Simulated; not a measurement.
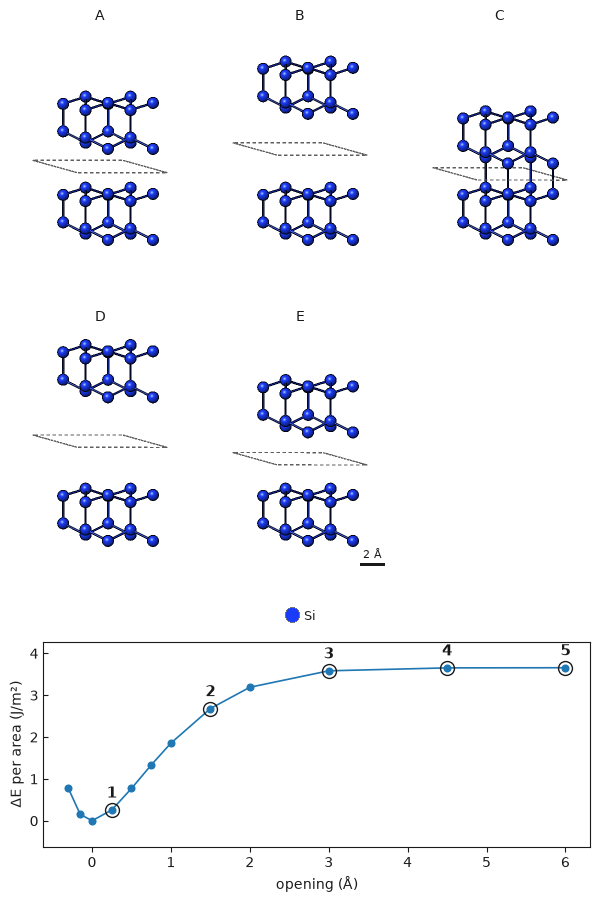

Energy scan for crystalline Si (P6_3/mmc), in which the crystal is pulled apart rigidly along the normal of the (0 0 1) plane of the conventional cell, at a cut between a plane of Si below and one of Si above, 2.35 Å apart. One cut stands in each cell, which starts 12.6 Å high; nothing is relaxed, and the dashed outline marks the cut. The frames are shuffled; the numbered points of the plot belong to them. Style: ball-and-stick. Shown: the layers on both sides of the cut, from the side, nearly along the cut plane.

Computed with DFT LDA, scalar-relativistic, plane waves, PAW. (plane-wave cutoff 420 eV; k-point mesh 10 × 10 × 3; occupations gaussian; smearing width 0.03 eV; no spin polarisation). Energies (free energies at the smearing named) are counted from the relaxed crystal.

> Match the frames to the points.

Point 1 is frame C (the opening 0.25 Å, 0.257 J/m²); 2 is frame A (the opening 1.50 Å, 2.680 J/m²); 3 is frame E (the opening 3.00 Å, 3.583 J/m²); 4 is frame B (the opening 4.50 Å, 3.653 J/m²); 5 is frame D (the opening 6.00 Å, 3.657 J/m²). At the widest opening, 6.00 Å, the energy has risen by 3.657 J/m², where the curve has levelled off: this is the ideal work of separation, the sum of the two unrelaxed surface energies of a slab 12.6 Å thick. The steepest rise lies between 0.50 Å and 0.75 Å, with a mean traction of about 22 GPa. Pressing the cut together by 0.30 Å costs 0.775 J/m². The band gap on the mesh, 0.27 eV in the reference, closes at −0.30 Å, 1.50 Å, 2.00 Å, 3.00 Å, 4.50 Å, 6.00 Å.

Cost: 12 of the runs behind this (LDA single point; inputs of 8 atoms) needed 2 to 4.4 s of wall time each (median 2.4 s), on 2 threads of Intel Xeon 6975P-C (Granite Rapids). Launch command: `dft run input.yaml --threads 2 --pin off --max-ram 5120MiB --backend cpu --events-out ev --progress --plain --runs-dir out`. The hosts were shared, and the program was a development build.
